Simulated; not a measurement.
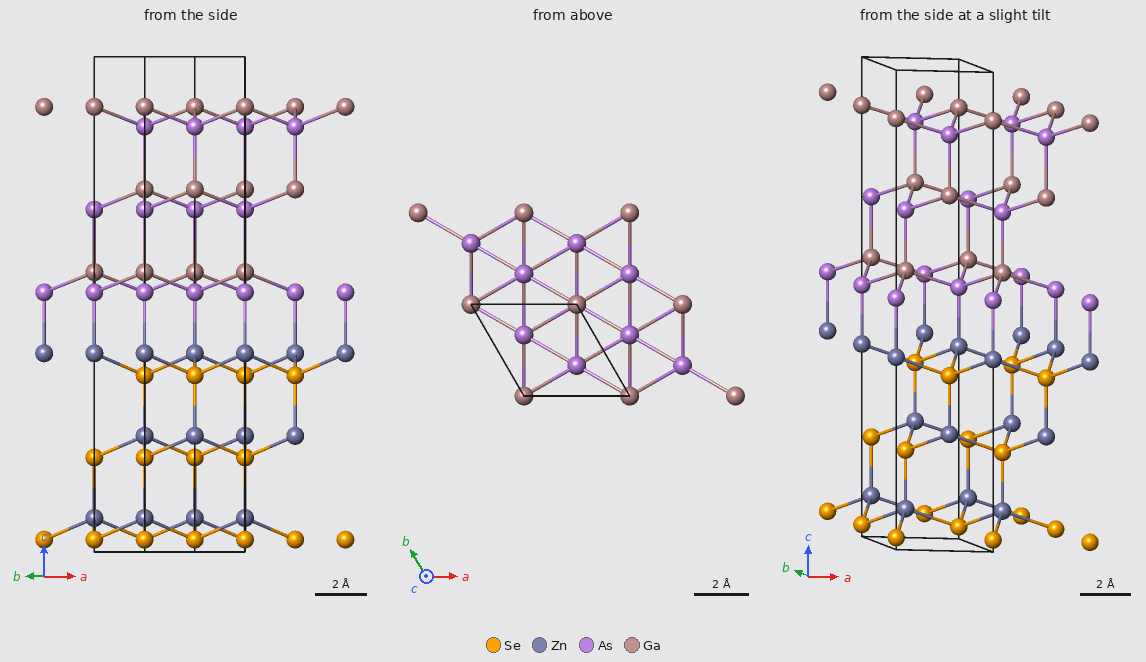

A ball-and-stick picture of a periodic stack of two materials, seen from the side, from above and from the side at a slight tilt; the box is the simulation cell in a reduced setting, and 2×2 cells are drawn in the plane (a layer on the cell's face shows at both ends).

Q: What does the stack consist of?

A: ZnSe (1 1 1) (F-43m, 6 atoms) and GaAs (1 1 1) (F-43m, 6 atoms).

Q: Give the in-plane cell and the period of the stack.

A: The in-plane vectors are 3.98 and 3.98 Å long, those of ZnSe, to which GaAs is strained; the stack repeats after 19.6 Å.

The atoms and the stacking vector were relaxed with DFT PBEsol, scalar-relativistic, plane waves, PAW, the in-plane cell held. The two parents, named as they started, are listed structures, not always the stable forms, and thin layers can change their stacking on relaxation.

Run time: a run of the PBEsol cell relaxation behind this (12 atoms in its input) needed 9 min (wall time) on 2 threads of Intel Xeon Platinum 8259CL (Skylake/Cascade Lake), with a peak memory of 1.4 GiB. The host was shared, so the time is rough. The program was a development build.
